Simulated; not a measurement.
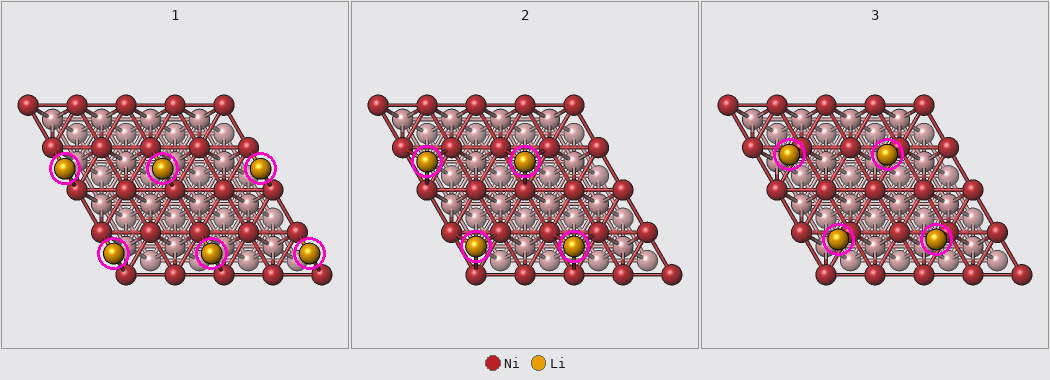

Li on a Ni(111) slab cut from the Fm-3m phase, its upper half relaxed before the scan (12 atoms of substrate and one adsorbate in a 2 × 2 cell). Li is moved over the surface cell; relaxed at each place: the height of the adsorbate's atoms; substrate rigid; the origin of the map has the adsorbate above Ni9. Places are given modulo a cell vector. The map is drawn in real space over the plane of the surface. The grid has 6 × 6 points; 10 points were computed and 26 follow by symmetry. Places are given in fractions of the 1 × 1 surface cell. Energies are in meV, from the lowest grid point. The electronic state followed may not be the lowest one. Level of theory: DFT PBE, scalar-relativistic, plane waves, PAW. Settings: cutoff 420 eV, k-mesh 6×6×1, gaussian smearing 0.1 eV, spin-polarised.

The numbered pictures are structures from this grid. Rings mark the moved atoms.

Q: Which is the most stable, and how do the others follow?

A: 2, at a threefold hollow over a second-layer Ni atom, (2/6, 4/6) of the cell vectors: 0 meV; 1, at a bridge site between two Ni atoms, (0/6, 3/6) of the cell vectors: 26 meV; 3, at (4/6, 5/6) of the cell vectors [nearest 1 Ni at 2.22 Å]: 100 meV.

The map, with the structures marked:

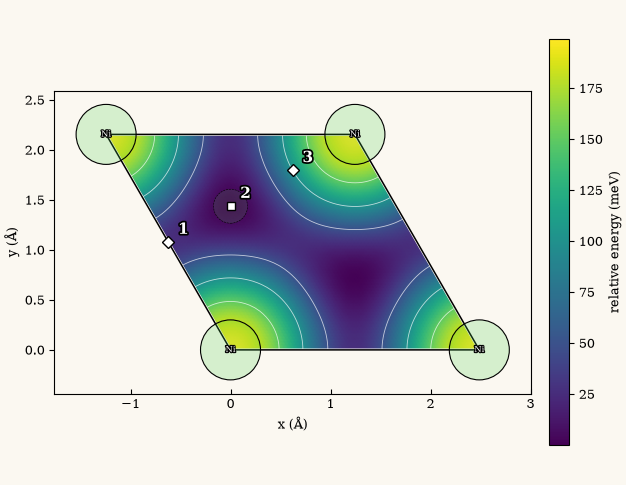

In the figure: a smooth colour map with a few white contour lines, labelled circles for the atoms of the top layer and small ones for the second layer, the outline of one cell of the plane. Between grid points the surface is interpolated.

PAW datasets: the set soft_1.

Timing: the run behind this (13 atoms in its input) took 34 min of wall time on 8 threads of Arm Neoverse N1. The command was `dft run input.yaml --threads 8 --pin off --max-ram 22528MiB --backend cpu --events-out ev --progress --plain --runs-dir out`. The host was shared, and the program was a development build.
